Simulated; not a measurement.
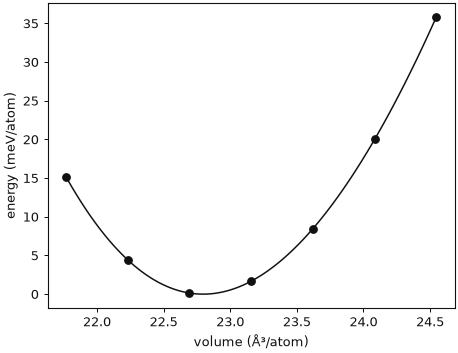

The plot gives the computed energy against volume for HfS₂, space group P-3m1 (No. 164).

The given structure:
```xyz
3
Lattice="3.6397 0.0000 0.0000 -1.8198 3.1520 0.0000 0.0000 0.0000 6.0556" Properties=species:S:1:pos:R:3 pbc="T T T"
Hf    0.0000    0.0000    0.0000
S     0.0000    2.1014    1.4294
S     1.8198    1.0507    4.6262
```

Method: plane-wave DFT, no spin polarisation; energies at scaled volumes of the given cell, shape and fractions fixed, counted from the fit's minimum, third-order Birch-Murnaghan fit. Level: PBEsol.

k mesh 8×8×5; occupations Fermi–Dirac; smearing width 0.05 eV; potentials built-in PAW; wave cutoff 420 eV; density cutoff 1680 eV.

This calculation gives: equilibrium volume 22.80 Å³/atom and bulk modulus 96.8 GPa.

Now the level changes from PBEsol to PBE. What happens?

The equilibrium volume rises from 22.80 to 23.62 Å³/atom (+3.6 %) and the bulk modulus falls from 96.8 to 90.5 GPa (−6.5 %).

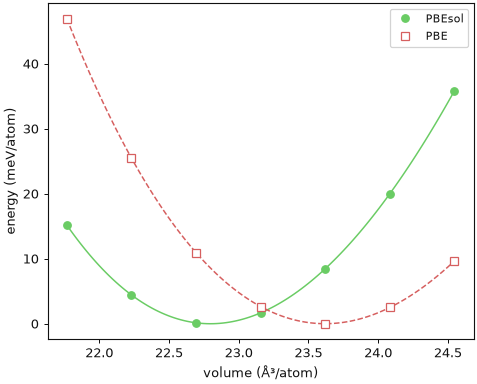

The two results together.

For both, limits of the calculation: shape and atomic fractions are frozen while scaling, which makes layered, chain and framework solids too stiff.

V0 and the bulk modulus come from third-order Birch–Murnaghan fits.

Wall times with 3 atoms in the input: PBE single point (7 runs), 2.1 to 3.4 s each; PBEsol single point (7 runs), 3.7 to 4.8 s each; PBE equation of state, 18 s; PBEsol equation of state, 29 s. They ran on one thread of Intel Xeon at 2.3 GHz. Each time covers all that its run computed. The hosts were shared, so the times are rough. The program was a development build.
